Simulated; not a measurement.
# A series of single points on Se

System: Se (P3₂21, 3 atoms in the cell).
Method: Kohn-Sham DFT of a periodic cell, PBE, all-electron LAPW, scalar-relativistic, no spin polarisation.

The 7 runs differ only in the geometry, by an even scaling of the cell at fixed fractional positions. The structure derives from an entry of the Crystallography Open Database.

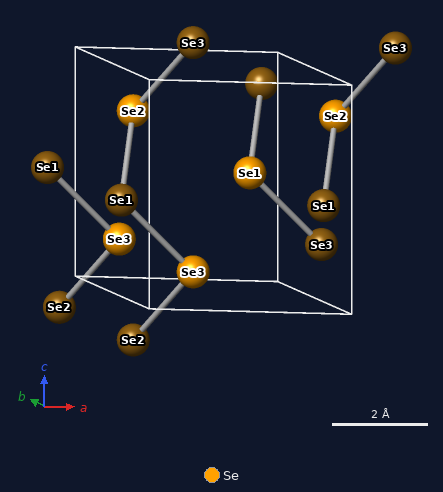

Figure 1. The structure of run 4 (ball-and-stick view of the cell of the calculation, seen slightly off an axis; neighbours outside the cell are drawn fainter; atoms are numbered from 1 in the order of the input).

### Input of run 4
```yaml
crystal:
  lattice:
    - [4.35517, 0.0, 0.0]
    - [-2.177585, 3.7716878578, 0.0]
    - [0.0, 0.0, 4.94945]
  atoms:
    - { symbol: Se, position: [0.783, 0.783, 0.5] }
    - { symbol: Se, position: [0.0, 0.217, 0.8333333333] }
    - { symbol: Se, position: [0.217, 0.0, 0.1666666667] }
kpoints:
  mp_grid: { grid: [7, 7, 6] }
scf:
  occupations: { method: fermi_dirac, width: 0.05 }
hamiltonian:
  xc: pbe
  pseudopotentials: { kind: all_electron, lapw: { basis_error: 0.001 } }
output:
  forces: true
  stress: true
  eigenvalues: true
```

Command:
```bash
dft run input.yaml --threads 2 --pin off --max-ram 6144MiB --backend cpu --events-out ev --progress --plain --runs-dir out
```

Run 6 differs from it as follows:
```diff
-    - [4.35517, 0.0, 0.0]
-    - [-2.177585, 3.7716878578, 0.0]
-    - [0.0, 0.0, 4.94945]
+    - [4.4124814407, 0.0, 0.0]
+    - [-2.2062407204, 3.8213210214, 0.0]
+    - [0.0, 0.0, 5.0145818112]
```

### Results, with one run withheld

| run | volume per atom (Å³) | free energy per atom, from the lowest run given (meV) | pressure (GPa) | gap on the mesh (eV) |
| --- | --- | --- | --- | --- |
| 1 | 25.474 | 116.19 | 10.41 | 1.25 |
| 2 | 26.016 | 84.08 | 8.61 | 1.22 |
| 3 | 26.558 | 57.76 | 6.99 | 1.20 |
| 4 | 27.100 | 36.67 | 5.52 | 1.18 |
| 5 | 27.642 | 20.31 | 4.19 | 1.16 |
| 6 | 28.184 | ? | ? | ? |
| 7 | 28.726 | 0.00 | 1.89 | 1.12 |

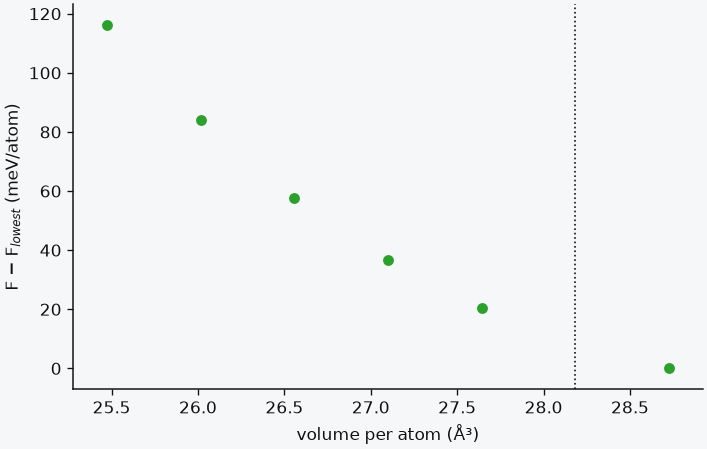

Figure 2. Free energy per atom of the runs given; the dotted line marks run 6.

What should run 6 give?

A cubic polynomial in V^(−2/3) (the Birch–Murnaghan form), fitted to the 6 runs given, misses them by under 0.01 meV per atom. With x = V^(−2/3) − 0.11143 Å⁻², it reads F = 44.476 + 13731 x + 9.4172e+05 x² + 1.7062e+06 x³ (meV per atom). At run 6 it gives 8.22 meV per atom, and the run itself gives 8.23. The slope of the fit gives a pressure −dF/dV of 2.98 GPa there, and the run prints 2.98 GPa. The fit has no minimum inside this range. The gap on the mesh goes, without turning, from 1.25 eV in run 1 to 1.12 eV in run 7; run 6 has 1.14 eV. These are gaps of this functional on this mesh, which can miss the band edges; they aren't the measured gap.

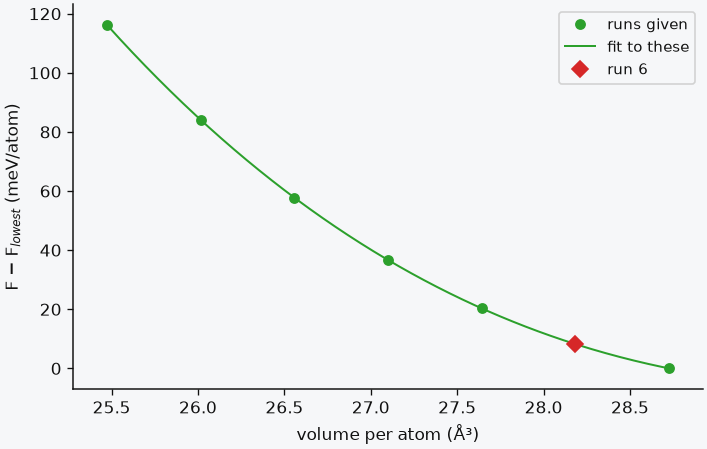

Figure 3. The fit and the withheld run.

### Output, shortened to warnings, some set-up lines, iterations and results (run 6)
```
Basis set: ecut = 332.60692860807154 eV, 1167 PW (Γ), exchange–correlation at level 2
Symmetry: 6 space group operations
k-points: 40 of 294 (time reversal used)
Initial density: superposition of atomic densities (chi_scale 0.1, normalization cell)
[...]
SCF iter   1: F=—  HF=-198377.027437 eV  |F-HF|=—  |Δ(HF+E_count)|=         —  Δρ=2.10e-2  dr2=2.63e-1  ethr=3.67e-4  ⟨swp⟩=2.6  Hψ=10938  notcnv=0
SCF iter   2: F=—  HF=-198376.965722 eV  |F-HF|=—  |Δ(HF+E_count)|=   6.17e-2  Δρ=1.17e-2  dr2=8.92e-2  ethr=3.66e-4  ⟨swp⟩=2.0  Hψ=5098  notcnv=0
SCF iter   3: F=—  HF=-198376.953778 eV  |F-HF|=—  |Δ(HF+E_count)|=   1.19e-2  Δρ=1.88e-3  dr2=2.92e-3  ethr=4.07e-6  ⟨swp⟩=2.0  Hψ=8611  notcnv=0
SCF iter   4: F=—  HF=-198376.957899 eV  |F-HF|=—  |Δ(HF+E_count)|=         —  Δρ=5.26e-4  dr2=3.25e-4  ethr=4.05e-6  ⟨swp⟩=2.0  Hψ=4811  notcnv=0
SCF iter   5: F=—  HF=-198376.957875 eV  |F-HF|=—  |Δ(HF+E_count)|=   2.42e-5  Δρ=1.96e-4  dr2=4.13e-5  ethr=4.51e-7  ⟨swp⟩=3.0  Hψ=5018  notcnv=0
SCF iter   6: F=—  HF=-198376.957926 eV  |F-HF|=—  |Δ(HF+E_count)|=   5.17e-5  Δρ=7.14e-5  dr2=6.15e-6  ethr=5.74e-8  ⟨swp⟩=3.0  Hψ=5050  notcnv=0
SCF iter   7: F=—  HF=-198376.957930 eV  |F-HF|=—  |Δ(HF+E_count)|=   3.52e-6  Δρ=4.06e-5  dr2=1.76e-6  ethr=8.55e-9  ⟨swp⟩=3.0  Hψ=5006  notcnv=0
SCF iter   8: F=—  HF=-198376.957935 eV  |F-HF|=—  |Δ(HF+E_count)|=   4.87e-6  Δρ=9.56e-6  dr2=1.08e-7  ethr=2.45e-9  ⟨swp⟩=3.0  Hψ=5125  notcnv=0
SCF iter   9: F=-198376.957935 eV  HF=-198376.957935 eV  |F-HF|=6.00e-9  |Δ(HF+E_count)|=   2.98e-7  Δρ=2.11e-6  dr2=4.27e-9  ethr=1.50e-10  ⟨swp⟩=3.0  Hψ=5131  notcnv=0
SCF 1 converged in 9 iterations: F = -198376.957935 eV  dr2 = 4.27e-9
SCF converged after 9 iterations
Free energy (F): -198376.957935 eV
Harris-Foulkes:  -198376.957935 eV  (|F-HF|=6.00e-9)
Internal energy: -198376.957935 eV  (E = F + TS)
E sigma→0 (E₀):  -198376.957935 eV
Entropy (-TS):   -0.000001 eV (-0.000 meV/atom)
Fermi energy:    7.508430 eV
--- Per-component energies (eV) ---
  E_band       = -4965.430264
  E_kinetic    = 203082.759173
  E_xc         = -7185.488967
  E_electrostatic = -394274.228140  (all electrons and nuclei)
  E_smearing   = -0.000001  (= −TS)
  E_closure    = 0.000000  (closes the sum)
  E_atoms      = -198366.516022  (free atoms, spherical and without spin; not in F)
  Σ components = -198376.957935   (vs F -198376.957935, Δ=0.00e0)
  Basis errors (estimates in eV, not in F): energy 5.2e-4 per atom: plane waves 4.8e-4 (2.8e-4 summed), levels above the bands 6.7e-73, relativity 5.8e-8, radial functions 4.5e-5, core shells 1.2e-9; eigenvalues (radial functions only) 6.1e-7; not estimated: angular momenta, meshes, grids; target …
--- Forces (eV/Å), atoms counted from 1 ---
  atom   1  Se    -0.33767455    -0.58486947     0.00000000
  atom   2  Se    -0.33767455     0.58486947    -0.00000000
  atom   3  Se     0.67534909     0.00000000     0.00000000
  max |Σ_I F_I| component: 1.11e-16 eV/Å
--- Stress (GPa, compression-positive) ---
        2.591540       0.000000       0.000000
        0.000000       2.591540      -0.000000
        0.000000      -0.000000       3.763734
  P = ⅓ Tr σ = 2.9823 GPa (29.823 kbar)
```

Timing: 7 timed runs behind this (PBE single point; inputs of 3 atoms) needed 49 to 53 s of wall time each (median 50 s), on 2 threads of Intel Xeon at 2.5 GHz (Skylake/Cascade Lake). The hosts were shared, and the program was a development build.
